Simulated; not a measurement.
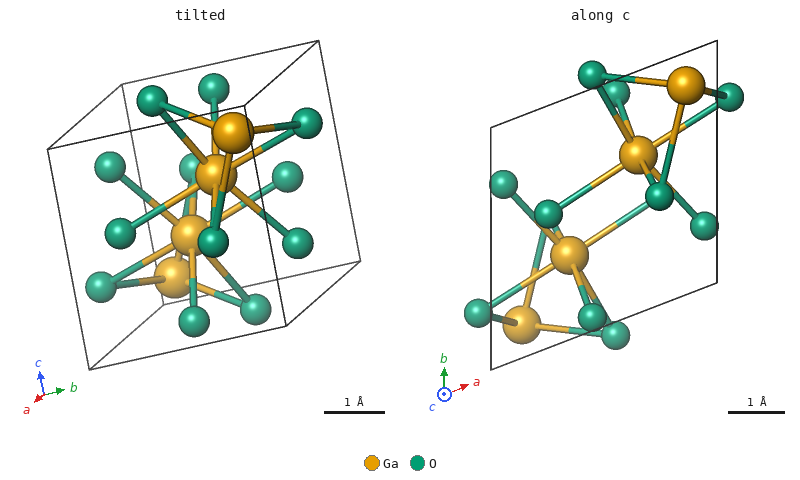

Crystal structure, ball-and-stick style, seen slightly off an axis and along the c axis. The lines enclose the simulation cell; boundary atoms appear with their images.

The calculation's input:
```yaml
crystal:
  lattice:
    - [2.4923023535, 1.4389314347, 4.4806666158]
    - [-2.4923023535, 1.4389314347, 4.4806666158]
    - [0.0, -2.8778628693, 4.4806666158]
  atoms:
    - { symbol: Ga, position: [0.3479629791, 0.3479629791, 0.3479629791] }
    - { symbol: Ga, position: [0.1371582825, 0.1371582825, 0.1371582825] }
    - { symbol: Ga, position: [0.6520370209, 0.6520370209, 0.6520370209] }
    - { symbol: Ga, position: [0.8628417175, 0.8628417175, 0.8628417175] }
    - { symbol: O, position: [0.5515866968, 0.9443342064, 0.2541498327] }
    - { symbol: O, position: [0.2541498327, 0.5515866968, 0.9443342064] }
    - { symbol: O, position: [0.9443342064, 0.2541498327, 0.5515866968] }
    - { symbol: O, position: [0.4484133032, 0.0556657936, 0.7458501673] }
    - { symbol: O, position: [0.7458501673, 0.4484133032, 0.0556657936] }
    - { symbol: O, position: [0.0556657936, 0.7458501673, 0.4484133032] }
basis:
  ecutwfc: 500
kpoints:
  mp_grid: { grid: [6, 6, 6] }
hamiltonian:
  xc: r2scan
scf:
  occupations: { method: gaussian, width: 0.05 }
output:
  forces: true
  stress: true
  eigenvalues: true
  write_density: true
  write_potential: true
  elf: true
  volumetric_format: npy
```
Run as:
```sh
dft run input.yaml --threads 2 --pin off --max-ram 5120MiB --backend cpu --events-out ev --progress --plain --runs-dir out
```

Computational set-up: DFT r2SCAN, scalar-relativistic, plane waves, PAW, an energy cutoff of 500 eV, a 6×6×6 mesh of k-points, Gaussian smearing of 0.05 eV, no spin polarisation.

Q: Is the electronic structure metallic or gapped?

A: An insulator at this level, with a gap of 3.53 eV on the k-mesh (the true edges may lie between mesh points, so the gap can be somewhat smaller).

Q: What is the pressure at this volume?

A: The computed pressure is 0.8 GPa (compressed: it would expand).

It goes back to a structure as deposited in the Crystallography Open Database. The cell was then strained or its atoms displaced on purpose. A calculation with the program used it as input.

At this level of theory the run's own cell isn't at rest (force components up to 0.7 eV/Å), so its distances can differ from those at equilibrium, the more so the softer the solid.

A run of the r2SCAN single point behind this (10 atoms in its input) took 12 s on 2 threads of virtual AMD Turin (Zen 5), with a peak memory of 0.8 GiB. The host was shared, and the program was a development build.
